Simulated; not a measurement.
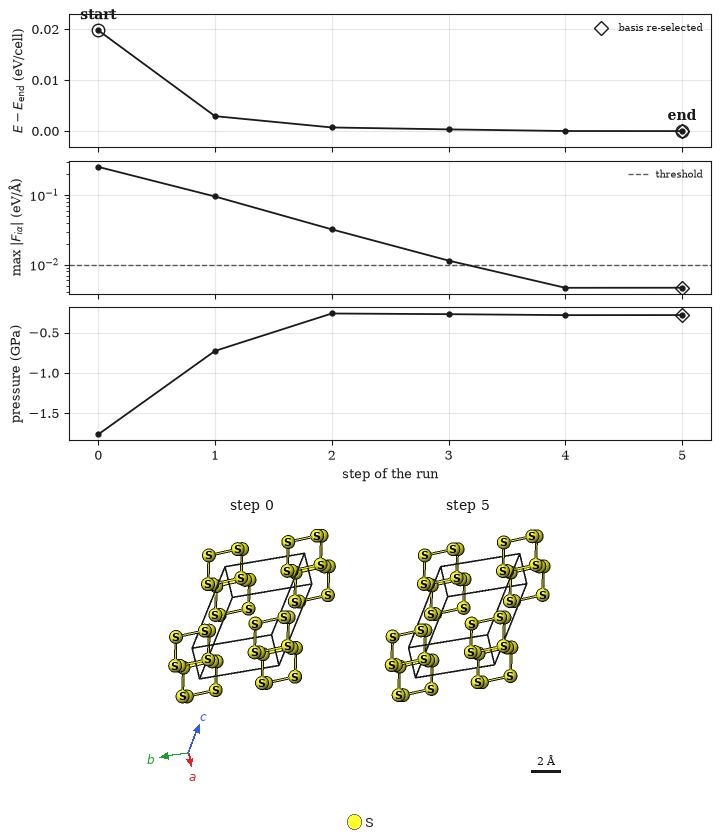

First and last geometry of a relaxation of crystalline S (set up in R-3), with the history of the run. A ball-and-stick model of the cell of the calculation, seen from a free direction.

Case: volume × 1.06, shape and atoms relaxed.

Theory: DFT PBEsol, scalar-relativistic, plane waves, PAW. Settings: plane-wave cutoff 420 eV; k-point mesh 6 × 6 × 6; occupations gaussian; smearing width 0.02 eV; no spin polarisation; cell relaxed at fixed volume; force threshold 0.01 eV/Å; at most 30 steps.

**Read the history and describe the run.**

It converged. The largest moves relative to the cell, 0.013 Å, are those of S atoms. The drawn cell changes at constant volume: a = b = c 6.281 → 6.233 Å (−0.8 %), α 114.5° → 114.2°, β 114.5° → 114.2°, γ 114.5° → 114.2°. Near-neighbour distances that change, for instance: S–S 2.095 → 2.075 Å. The space group stays R-3 (No. 148). After 4 accepted moves (5 points after the start) the energy has fallen by 19.8 meV per cell of the calculation. The largest force component goes from 0.25 to 0.0047 eV/Å. The pressure goes from −1.76 to −0.28 GPa. The SCF was repeated once at an unchanged geometry on a basis and grid sized afresh for the cell, which shifted the energy by less than 0.05 meV per cell of the calculation at most. The run took 21 s on 2 threads of Arm Neoverse V2, on a shared host, peak memory 0.46 GiB.

| step | E − E(0), meV/atom | largest force component, eV/Å | pressure, GPa | note |
| --- | --- | --- | --- | --- |
| 0 | 0.00 | 0.2547 | -1.76 |  |
| 1 | -2.81 | 0.0956 | -0.73 |  |
| 2 | -3.18 | 0.0322 | -0.26 |  |
| 3 | -3.24 | 0.0115 | -0.27 |  |
| 4 | -3.30 | 0.0047 | -0.28 |  |
| 5 | -3.30 | 0.0047 | -0.28 | same geometry, new basis |
